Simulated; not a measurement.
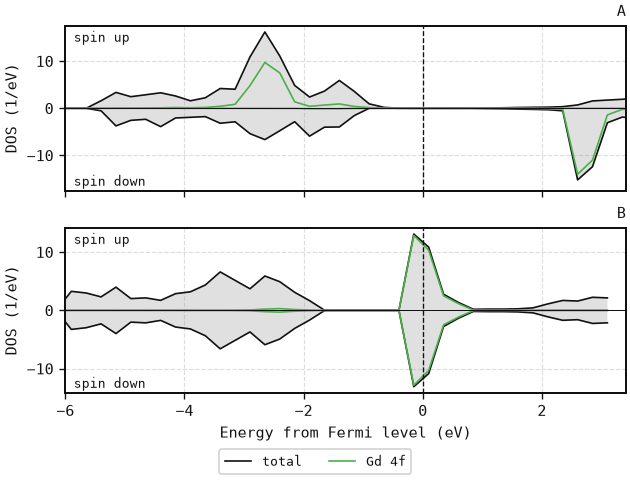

Spin-resolved densities of states of GdBi$_{2}$ClO$_{4}$, space group P4/mmm, 8 atoms in the cell, a database entry, rescaled, in two magnetic states on the same cell (spin down negative; each from its own Fermi level; a run without spin polarisation is drawn as two equal halves). Computed with an electronic-structure code: DFT with PBE, PAW plane waves, spin-polarised, 6×6×3 k mesh, Gaussian smearing of 0.11 eV.

> Which panel is which state: ferromagnetic and non-magnetic?

A is ferromagnetic (net moment 7.0 μB, local moments 7.0 μB in all, gap 0.88 eV); B is non-magnetic (metal). Unequal spin channels mark a net moment; equal ones mean that moments cancel or are absent.

> Which of these states is lowest in energy?

The ferromagnetic one; the non-magnetic state lies 995 meV an atom higher. Other orders weren't compared here.

Spin-orbit coupling is left out, which matters for Bi and Gd.

Run times: of two timed runs behind this (inputs of 8 atoms), the shorter took 89 s of wall time and the longer 2 min, on one thread (processor not recorded). The program was a development build.
